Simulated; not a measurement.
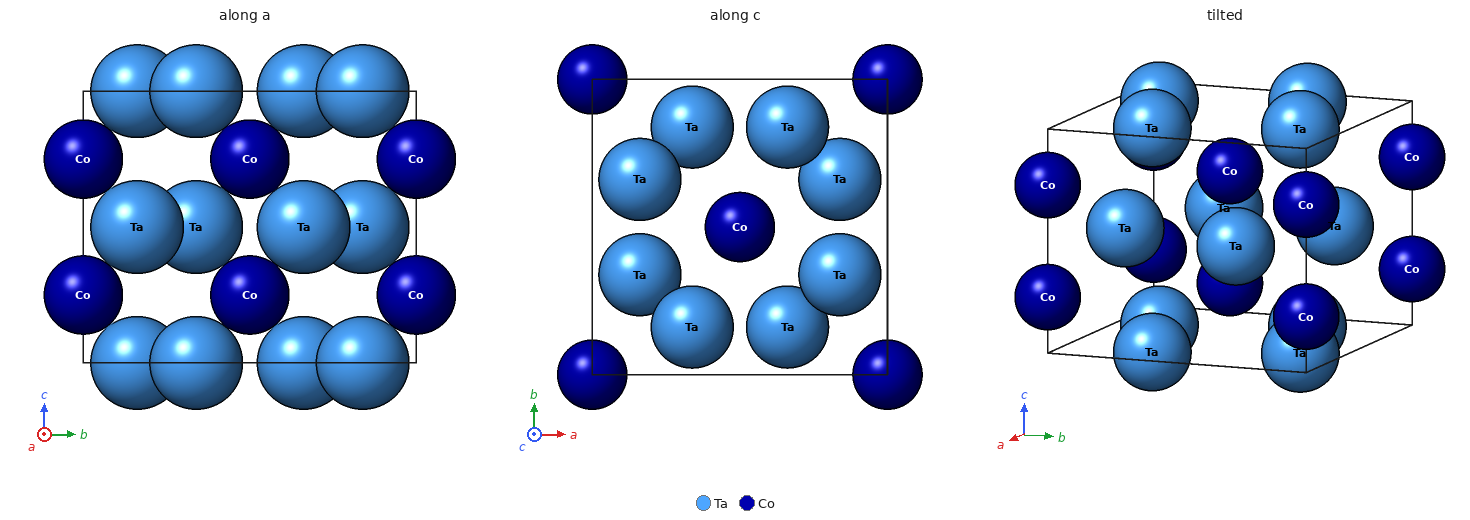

An orthographic spheres-only view of the structure, along the a axis, along the c axis and slightly off an axis. Thin lines show the conventional unit cell, with boundary atoms drawn in all their periodic places.

Q: What is the chemical formula?

A: Ta₂Co. The cell holds 8 Ta, 4 Co, counting shared atoms by their share.

Q: What kind of lattice is this?

A: Body-centred tetragonal.

Q: Name the space group.

A: I4/mcm (No. 140), with Ta on 8h and Co on 4a.

Starting structure: a structure listed in the Materials Project. Earlier steps of the study may have refined or changed the cell and positions. It went into a calculation with the program.

The PBEsol single point behind this (6 atoms in its input) took 17 s (wall time) on 2 threads of Arm Neoverse V2, with a peak memory of 0.53 GiB. The host was shared, so the time is rough. The program was a development build.
